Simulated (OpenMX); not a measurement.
**Energy of CsBr along an even scaling of the cell**

System: CsBr (Fm-3m, 2 atoms in the cell).
Method: Kohn-Sham DFT of a periodic cell, PBE, OpenMX 2013 PBE set, no spin polarisation (OpenMX 3.8.5).

The 7 runs differ only in the geometry, by an even scaling of the cell at fixed fractional positions. The structure derives from a Materials Project entry.

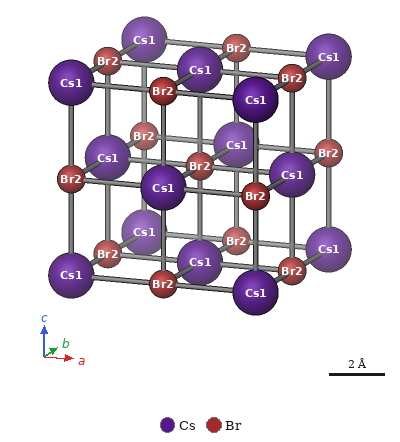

Figure 1. The structure of run 4 (ball-and-stick view of the cell 4 times as large as that of the calculation, set on its symmetry axes, seen slightly off an axis; atoms are numbered from 1 in the order of the input).

### Input of run 4
```
System.CurrrentDirectory             ./
System.Name                          CsBr
DATA.PATH                            ./DFT_DATA13
level.of.stdout                      1
level.of.fileout                     0
Species.Number                       2
<Definition.of.Atomic.Species
  Cs  Cs12.0-s3p2d2          Cs_PBE13
  Br  Br7.0-s3p2d2           Br_PBE13
Definition.of.Atomic.Species>

Atoms.Number                         2
Atoms.SpeciesAndCoordinates.Unit     FRAC
<Atoms.SpeciesAndCoordinates
    1  Cs    0.0000000000    0.0000000000    0.0000000000   4.500  4.500
    2  Br    0.5000000000    0.5000000000    0.5000000000   3.500  3.500
Atoms.SpeciesAndCoordinates>

Atoms.UnitVectors.Unit               Ang
<Atoms.UnitVectors
     0.0000000000    3.6610350593    3.6610350593
     3.6610350593    0.0000000000    3.6610350593
     3.6610350593    3.6610350593    0.0000000000
Atoms.UnitVectors>

scf.XcType                           GGA-PBE
scf.SpinPolarization                 off
scf.ElectronicTemperature            580.226
scf.energycutoff                     300.0
scf.maxIter                          100
scf.EigenvalueSolver                 band
scf.Kgrid                            7 7 7
scf.Mixing.Type                      rmm-diisk
scf.Init.Mixing.Weight               0.05
scf.Min.Mixing.Weight                0.001
scf.Max.Mixing.Weight                0.3
scf.Mixing.History                   25
scf.Mixing.StartPulay                8
scf.criterion                        1.0e-8
scf.stress.tensor                    on
MD.Type                              nomd
```

Command:
```bash
openmx CsBr.dat -nt 1 > CsBr.std
```

Run 5 has the same physical settings and fractional positions; its lattice vectors (Å) are:
```
   0.000000    3.685281    3.685281
   3.685281    0.000000    3.685281
   3.685281    3.685281    0.000000
```

### Results, with one run withheld

```csv
run,volume per atom (Å³),"free energy per atom, from the lowest run given (meV)",gap on the mesh (eV)
1,46.125,17.36,4.49
2,47.107,10.35,4.44
3,48.088,5.47,4.39
4,49.070,2.19,4.34
5,50.051,?,?
6,51.032,0.00,4.23
7,52.014,0.83,4.18
```

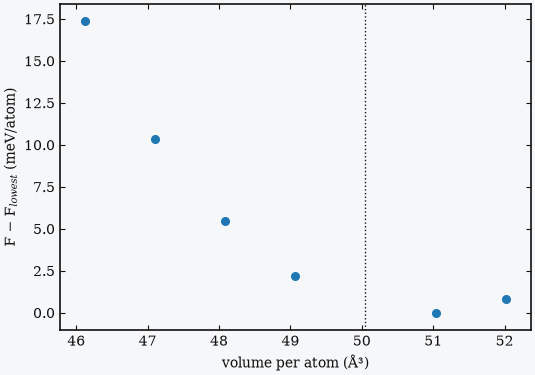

Figure 2. Free energy per atom of the runs given; the dotted line marks run 5.

What should run 5 give?

A cubic polynomial in V^(−2/3) (the Birch–Murnaghan form), fitted to the 6 runs given, misses them by at most 0.06 meV per atom. With x = V^(−2/3) − 0.07485 Å⁻², it reads F = 2.8138 + 2829.1 x + 7.2939e+05 x² + 7.2552e+06 x³ (meV per atom). At run 5 it gives 0.44 meV per atom, and the run itself gives 0.37. The fit has its minimum at 50.857 Å³ per atom, where V d²F/dV² gives 10.2 GPa: the bulk modulus at this level, since symmetry fixes the shape and the positions. The gap on the mesh goes, without turning, from 4.49 eV in run 1 to 4.18 eV in run 7; run 5 has 4.28 eV. These are gaps of this functional on this mesh, which can miss the band edges; they aren't the measured gap.

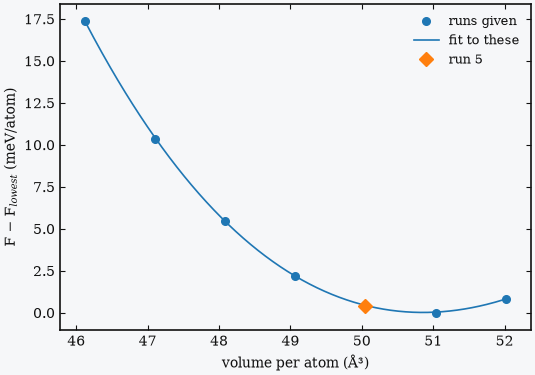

Figure 3. The fit and the withheld run.

### Some lines of the output (run 5)
```
[...]
  Cell_Volume =    675.520197038652 (Bohr^3)
        Total energy (Hartree) at MD = 1
   kloop=0
   kloop=1
   kloop=171
```

Notes: With a small basis of atomic orbitals these values can differ much from converged plane-wave results.

Time and hardware: 7 timed runs behind this (PBE single point; inputs of 2 atoms) took 89 s to 1.8 min of wall time each (median 1.7 min), on one thread of Arm Neoverse V2. The hosts were shared with other jobs, which can slow a run.
